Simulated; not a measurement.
System: BeTe.

```
CELL_PARAMETERS angstrom
1.80667 3.20819 -0.10785
3.75008 -0.07895 -0.07895
0.13040 0.13040 -6.19382
ATOMIC_POSITIONS crystal
Be 0.33333 0.33333 0.49922
Be 0.66667 0.66667 0.99922
Te 0.33333 0.33333 0.12578
Te 0.66667 0.66667 0.62578
```

Space group P1; a structure from a database of computed crystals, not necessarily the ambient phase; changed on purpose from its base cell (equal engineering shear yz, xz and xy -0.0400, equal normal strain along x, y and z -0.0500); not relaxed (largest force 0.8 eV/Å); computed pressure about 13 GPa in this cell.

Theory: DFT PBEsol, scalar-relativistic, plane waves, PAW.

What will maps of the valence pseudo-density and electron localisation function show?

Answer. Be–Te (2.22 Å): the density is about 0.68 e/Å³ at the midpoint; the ELF peaks at about 0.90 between the atoms, as expected for localised, covalent bonding.
Be–Te (2.31 Å): ρ is about 0.6 e/Å³ halfway; the ELF peaks at about 0.90 between the atoms (a shared electron pair).

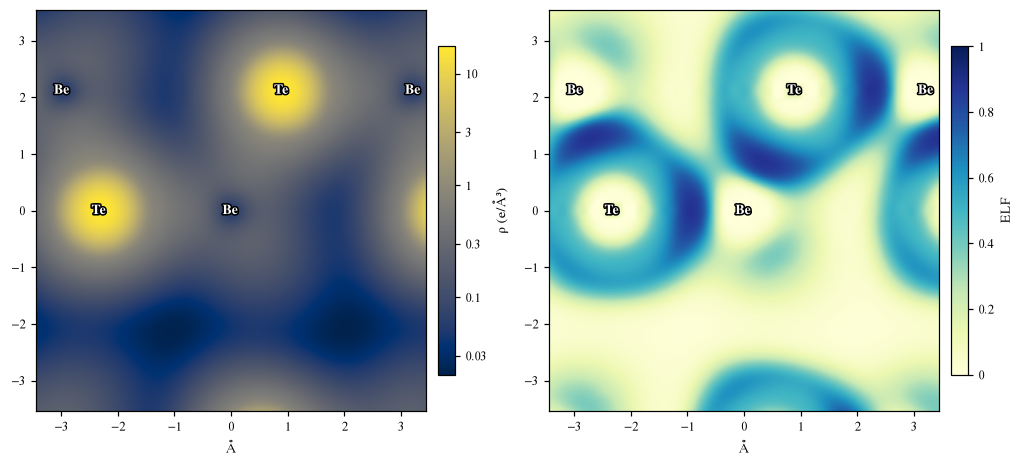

Computed valence pseudo-density and electron localisation function on the (11̄0) plane of the conventional cell, in this order. 

Core electrons are frozen (PAW), and the valence fields are smoothed inside the atomic spheres.

Time and hardware: a run of the PBEsol single point behind this (4 atoms in its input) took 52 s of wall time on one thread of Arm Neoverse V1, with a peak memory of 0.53 GiB. Command: `dft run input.yaml --threads 1 --pin off --max-ram 2048MiB --backend cpu --events-out ev --progress --plain --runs-dir out`. The host was shared, and the program was a development build.
